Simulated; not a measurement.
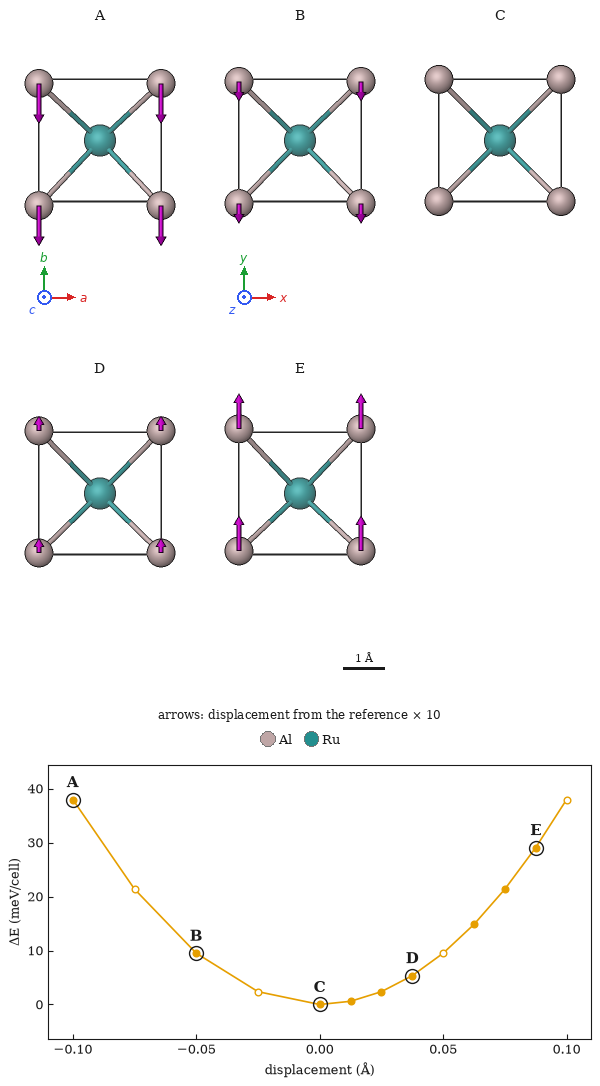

Crystalline AlRu (Pm-3m): the whole Al sublattice is shifted rigidly, along Cartesian [0 1 0], all else fixed. The lettered frames are marked on the plot. Hollow markers are points alike by symmetry, not computed again. A ball-and-stick model of the cell of the calculation, seen along the c axis. Purple arrows: displacements from the reference.

Level of theory: DFT PBEsol, scalar-relativistic, plane waves, PAW. Settings: plane-wave cutoff 420 eV; k-point mesh 16 × 16 × 16; occupations gaussian; smearing width 0.15 eV; no spin polarisation. Energies (free energies at the smearing named) are counted from the cell as listed in its source, which wasn't relaxed.

> Read off the main features of the energy profile.

The lowest computed point lies at the displacement 0.00 Å (0.0 meV/cell). The end points stand at 38.0 meV/cell (−0.10 Å) and 38.0 meV/cell (0.10 Å). A fit over the points gives a curvature at zero of about 7.6 eV/Å² per cell. The well is symmetric. At the highest point the shortest interatomic distance is 2.53 Å, against 2.59 Å in the reference. The distortion takes the space group from Pm-3m to P4mm.

The computed points:

| displacement (Å) | ΔE (meV/cell) |
| --- | --- |
| −0.1000 | 38.0 |
| −0.0750 | 21.4 |
| −0.0500 | 9.5 |
| −0.0250 | 2.4 |
| 0.0000 | 0.0 |
| 0.0125 | 0.6 |
| 0.0250 | 2.4 |
| 0.0375 | 5.3 |
| 0.0500 | 9.5 |
| 0.0625 | 14.8 |
| 0.0750 | 21.4 |
| 0.0875 | 29.1 |
| 0.1000 | 38.0 |

Points that are alike by symmetry were computed once.

Time and hardware: 9 of the runs behind this (PBEsol single point; inputs of 2 atoms) took 3.1 to 37 s of wall time each (median 27 s), on one thread of Intel Xeon at 2.5 GHz (Skylake/Cascade Lake) or Intel Xeon at 2.7 GHz. Launch command: `dft run input.yaml --threads 1 --pin off --max-ram 2560MiB --backend cpu --events-out ev --progress --plain --runs-dir out`. The hosts were shared, so the times are rough. The program was a development build.
